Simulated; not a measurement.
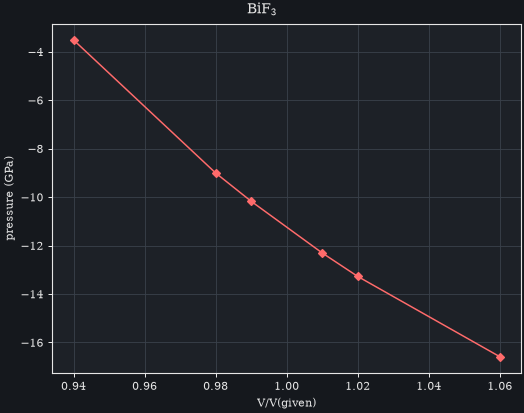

Plotted: pressure against V/V(given) for BiF₃, space group Fm-3m (No. 225).

Structure:
```
Bi F
1.0
     0.00000    2.89270    2.89270
     2.89270    0.00000    2.89270
     2.89270    2.89270    0.00000
Bi F
1 3
Direct
  0.00000 0.00000 0.00000
  0.50000 0.50000 0.50000
  0.25000 0.25000 0.25000
  0.75000 0.75000 0.75000
```

Computed with an electronic-structure code: periodic Kohn-Sham DFT of a crystal at fixed atoms, scaled to the stated factor times the given cell; pressure positive in compression. Level: LDA, no spin-orbit coupling.

method frozen-core PAW; relativity scalar; k mesh 8×8×8; occupations Fermi–Dirac; smearing width 0.01 eV; wave cutoff 420 eV; PAW set soft_2.

V(given) is 12.10 Å³/atom.

**Read off the course of the pressure.**

It falls from −3.5 GPa at V/V(given) 0.94 to −16.6 GPa at 1.06.

Limits of the calculation: PAW files made with PBE; no spin-orbit coupling on heavy atoms; the volumes run don't bracket the minimum of the energy, so any equilibrium value is extrapolated.

The computed values:

| V/V(given) | pressure (GPa) |
| --- | --- |
| 0.94 | −3.5 |
| 0.98 | −9.0 |
| 0.99 | −10.2 |
| 1.01 | −12.3 |
| 1.02 | −13.3 |
| 1.06 | −16.6 |

Cost: 6 timed runs behind this (inputs of 4 atoms) needed 3.1 to 3.6 s of wall time each (median 3.6 s), on one thread of Arm Neoverse V1 or Arm Neoverse V2. Launch command: `dft run input.yaml --threads 1 --pin off --max-ram 4096MiB --backend cpu --events-out ev --progress --plain --runs-dir out`. The hosts were shared, and the program was a development build.
